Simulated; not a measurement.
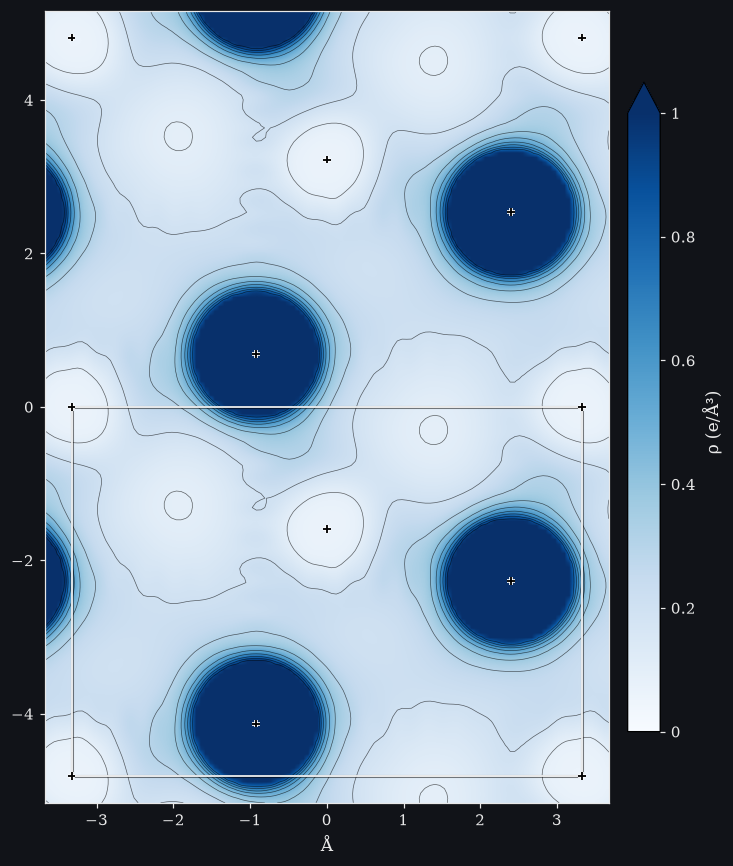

The valence charge density (pseudo) on a plane through atoms (crosses mark nuclei in the plane).

The calculation used DFT PBEsol, scalar-relativistic, plane waves, PAW.

Candidates:
A. Sn₁₆NO₁₅ (cell with a defect), a = 7.61 Å, b = 7.61 Å, c = 9.49 Å, α = 90.00°, β = 90.00°, γ = 90.00°. Computed without spin polarisation.
B. Al₃Ni, a = 6.65 Å, b = 7.39 Å, c = 4.81 Å, α = 90.00°, β = 90.00°, γ = 90.00°. Space group Pnma; a structure from a database of computed crystals, not necessarily the ambient phase; changed on purpose from its base cell (volume × 1.03, shape and atoms relaxed); computed pressure about −3 GPa in this cell; computed without spin polarisation.

Question: Which system is this?

Answer: Candidate B: Al₃Ni on the (010) plane of the conventional cell, which holds Al and Ni. Al–Ni (2.45 Å): ρ at the midpoint is about 0.34 e/Å³. Al–Ni (2.50 Å): ρ at the midpoint is about 0.33 e/Å³.

Wall times: PBEsol fixed-volume relaxation (16 atoms), 2.2 min on 4 threads of AMD EPYC 7R43 (Zen 3); PBEsol relaxation (32 atoms), 6.7 min on 4 threads of Intel Xeon Platinum 8488C (Sapphire Rapids). The times give a sense of scale, and aren't a controlled comparison. The hosts were shared, and the program was a development build.
